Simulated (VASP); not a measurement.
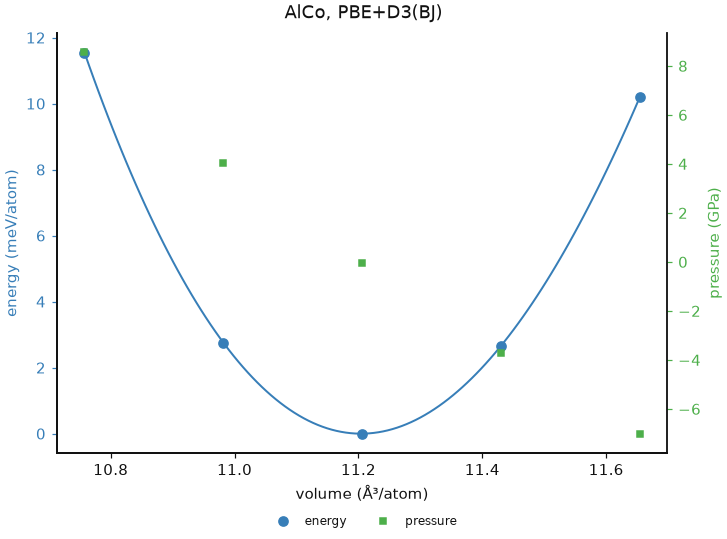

The picture above shows the energy and pressure against volume for AlCo, space group Pm-3m (No. 221).

Cell as given: a = 2.819 Å, b = 2.819 Å, c = 2.819 Å, α = 90.00°, β = 90.00°, γ = 90.00°; 2 atoms.

Method: plane-wave DFT, collinear spins; energies at scaled volumes of the given cell, shape and fractions fixed, counted from the fit's minimum, third-order Birch-Murnaghan fit (VASP 6.6.1). Level: PBE with D3(BJ), collinear spin.

```json
{"setting": "k mesh", "value": "8×8×8"}
{"setting": "occupations", "value": "Fermi–Dirac"}
{"setting": "smearing width", "value": "0.05 eV"}
{"setting": "potentials", "value": "VASP PAW PBE potentials, recommended"}
{"setting": "wave cutoff", "value": "520 eV"}
```

Give the fitted equation-of-state parameters.

Answer. A third-order Birch–Murnaghan fit gives V0 = 11.20 Å³/atom, B0 = 194 GPa and B′ = 4.3.

Read off the course of the pressure.

Answer. It falls from 8.55 GPa at volume 10.76 Å³/atom to −7.01 GPa at 11.65 Å³/atom, and changes sign near 11.20 Å³/atom.

Time and hardware: 6 timed runs behind this (PBE+D3(BJ) equation of state; inputs of 2 atoms) needed 20 s to 1.8 min of wall time each (median 21 s), on one MPI rank of Intel Xeon Platinum 8259CL (Skylake/Cascade Lake). Launch command: `mpirun -np 1 vasp_std > vasp.out`. The hosts were shared with other jobs.
